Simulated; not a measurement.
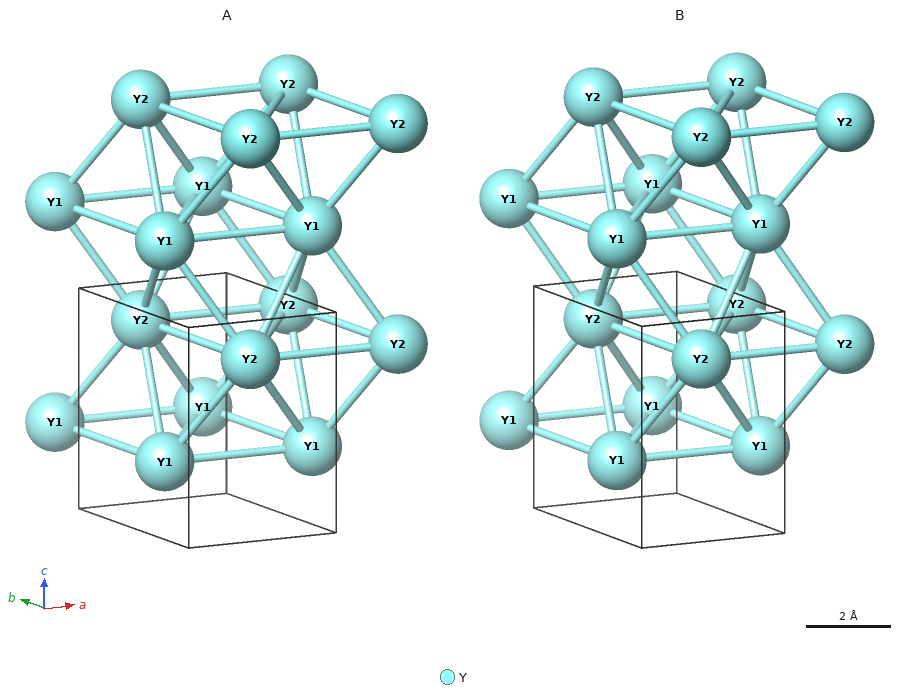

Two geometries of solid Y (set up in P6_3/mmc): one is the relaxed structure, the other was perturbed away from it. The picture is a ball-and-stick view of the cell of the calculation, repeated 2 × 2 × 2 with one cell outlined, seen from a free direction.

Level of theory: DFT r2SCAN, scalar-relativistic, plane waves, PAW. (plane-wave cutoff 500 eV; k-point mesh 18 × 18 × 10; occupations gaussian; smearing width 0.1 eV; no spin polarisation)

**Which one is perturbed?**

Structure B is the perturbed one. Uniaxial strain along a, −3.0 %, is applied. The b and c axes and the atoms are relaxed. The drawn cell changes as follows: a 3.682 → 3.572 Å (−3.0 %), b 3.682 → 3.686 Å (+0.1 %), c 5.697 → 5.728 Å (+0.5 %), γ 120.0° → 119.1°; the volume changes by −1.5 %. The largest moves relative to the cell, 0.030 Å, are those of Y1 and Y2. Y1 goes along [1 2 0]. Near-neighbour distances before and after: Y–Y 3.682 → 3.572 to 3.686 Å, Y–Y 3.554 → 3.544 to 3.561 Å. The space group (tolerance 0.01 Å) goes from P6_3/mmc (No. 194) to Cmcm (No. 63). Energy change: +6.5 meV per atom. The pressure goes from 0.0 to 0.7 GPa. The principal stresses (compression positive) are 2.0 GPa along a and none across it.

Time and hardware: one of the runs behind this, the r2SCAN single point (2 atoms in its input), took 11 s of wall time on one thread of Intel Xeon 6975P-C (Granite Rapids), with a peak memory of 0.7 GiB. The command was `dft run input.yaml --threads 1 --pin off --max-ram 2560MiB --backend cpu --events-out ev --progress --plain --runs-dir out`. The host was shared, so the time is rough. The program was a development build.
